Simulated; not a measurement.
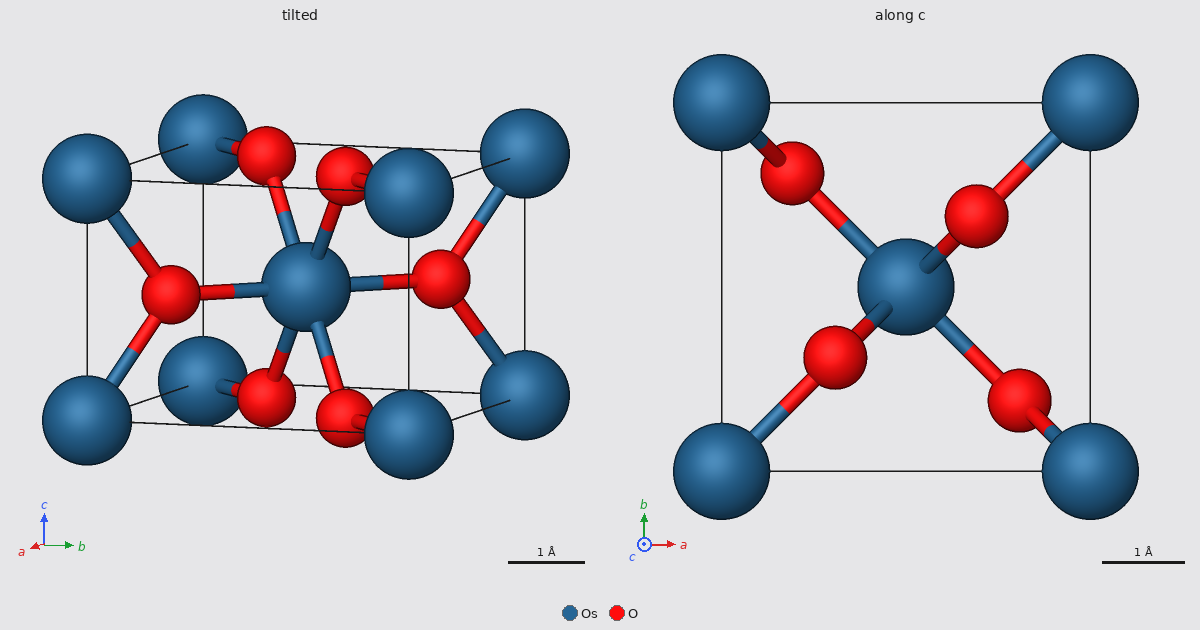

Shown here is a ball-and-stick view of the crystal, taken slightly off an axis and along the c axis. The lines enclose the conventional unit cell; boundary atoms appear with their images.

OsO$_{2}$, rutile, space group P4_2/mnm (No. 136), a = 4.506 Å, b = 4.506 Å, c = 3.209 Å, α = 90.00°, β = 90.00°, γ = 90.00°. It goes back to a structure as deposited in the Crystallography Open Database. Earlier steps of the study, as a rule a relaxation of our own, may have changed the cell and positions, so they can lie some per cent off the listed ones. It was run through an electronic-structure code as a DFT input.

This one geometry was computed with an electronic-structure code (DFT, plane waves, PAW) at five levels of theory: PBEsol, LDA, PBE, PBE with spin-orbit coupling and r2SCAN.

Q: Which level gives the highest pressure at this volume, and what does that say about its equilibrium volume?

A: Highest: PBE with spin-orbit coupling (1.7 GPa), which points to the largest equilibrium volume. Lowest, with the smallest volume: LDA (-15.8 GPa). Levels within 0.5 GPa of each other can't be told apart.

Q: How does the band gap change with the level of theory?

A: All levels give a metal.

Q: Collect the results in a table.

A:
| level | cutoff (eV) | k-mesh of the run's cell | gap (eV) | pressure (GPa) | absolute moment (μB/atom) |
| --- | --- | --- | --- | --- | --- |
| PBEsol | 420 | 6×6×10 | metal | -9.2 | 0.00 |
| LDA | 420 | 6×6×10 | metal | -15.8 | 0.00 |
| PBE | 420 | 6×6×10 | metal | 0.0 | 0.00 |
| PBE with spin-orbit coupling | 420 | 6×6×10 | metal | 1.7 | 0.00 |
| r2SCAN | 500 | 6×6×10 | metal | -6.5 | 0.00 |

Gaps are taken on the k-mesh or band path of each run.

Wall times with 6 atoms in the input: LDA single point, 4.8 s; PBEsol single point, 5.1 s; PBE single point, 28 s; r2SCAN single point, 30 s; PBE single point with spin-orbit coupling, 53 s. They ran on 4 threads of Arm Neoverse V1. Launch command: `dft run input.yaml --threads 4 --pin off --max-ram 7168MiB --backend cpu --events-out ev --progress --plain --runs-dir out`. This isn't a like-for-like benchmark. The hosts were shared, and the program was a development build.
